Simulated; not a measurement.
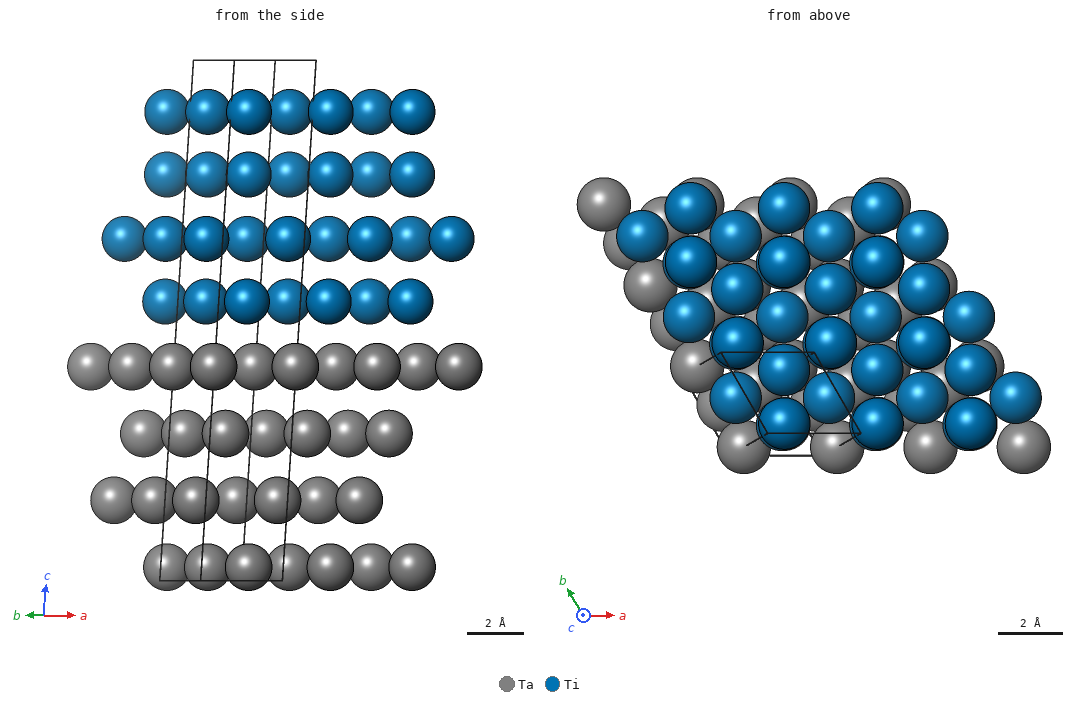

A spheres-only picture of a periodic stack of two materials, seen from the side and from above; the box is the simulation cell in a reduced setting, and 3×3 cells are drawn in the plane (a layer on the cell's face shows at both ends).

Q: What are the two materials, and along which planes are they stacked?

A: Ta (1 1 1) (Fm-3m, 4 atoms) and Ti (1 1 1) (Fm-3m, 4 atoms).

Q: Give the in-plane cell and the period of the stack.

A: The in-plane vectors are 2.95 and 2.95 Å long, those of Ta, to which Ti is strained; the stack repeats after 18.8 Å.

The atoms and the stacking vector were relaxed with DFT PBEsol, scalar-relativistic, plane waves, PAW, the in-plane cell held. The two parents, named as they started, are listed structures, not always the stable forms, and thin layers can change their stacking on relaxation.

Run time: the PBEsol cell relaxation behind this (8 atoms in its input) needed 11 min (wall time) on one thread (processor not recorded). The program was a development build.
